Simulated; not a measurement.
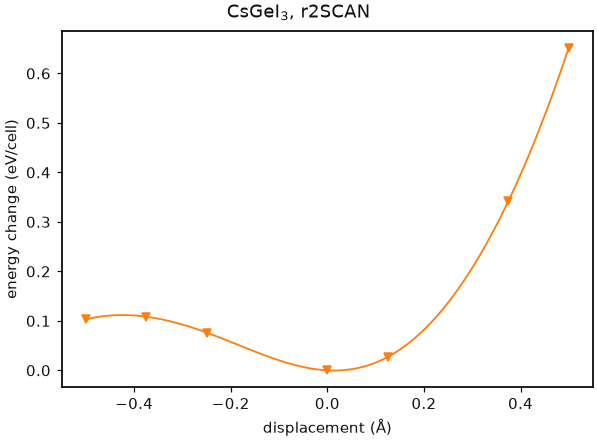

Computed with an electronic-structure code: all atoms of one element of a crystal moved along a line, all else fixed, by plane-wave density functional theory with PAW datasets, free energies less that of the undisturbed cell; scalar-relativistic. Level: r2SCAN, no spin polarisation.

wave cutoff 500 eV; k mesh 6×6×6; occupations Gaussian; smearing width 0.05 eV; k shift (0, 0, 0) (mesh steps); start as given; moved element Ge; direction (0, 0, 1) (Cartesian unit vector).

Structure:
```yaml
crystal:
  lattice:
    - [4.17910, 2.41280, 3.53660]
    - [-4.17910, 2.41280, 3.53660]
    - [0.00000, -4.82561, 3.53660]
  atoms:
    - { symbol: Cs, position: [0.01000, 0.01000, 0.01000] }
    - { symbol: Ge, position: [0.53943, 0.53943, 0.53943] }
    - { symbol: I, position: [0.50693, 0.99874, 0.50693] }
    - { symbol: I, position: [0.50693, 0.50693, 0.99874] }
    - { symbol: I, position: [0.99874, 0.50693, 0.50693] }
```

Figure. Energy change against displacement for CsGeI₃, space group R3m (No. 160).

The energy rises on both sides of the starting structure, which is therefore the lowest of these points. The energy change is 0.1029 eV/cell at displacement −0.500 Å and 0.6523 eV/cell at 0.500 Å; the lowest computed point is at displacement 0.000 Å (0.0000 eV/cell); the curve passes over a maximum at −0.375 Å (0.1084 eV/cell) and turns down again towards the edge of the range. The harmonic force constant k (E = k x²/2 near the start) is 3.58 eV/Å².

Caveats: reference crystal is not relaxed.

Time and hardware: 7 of the runs behind this (r2SCAN single point; inputs of 5 atoms) took 67 to 91 s of wall time each (median 69 s), on one thread of Arm Neoverse V1. Launch command: `dft run input.yaml --threads 1 --pin off --max-ram 2560MiB --backend cpu --events-out ev --progress --plain --runs-dir out`. The hosts were shared, and the program was a development build.
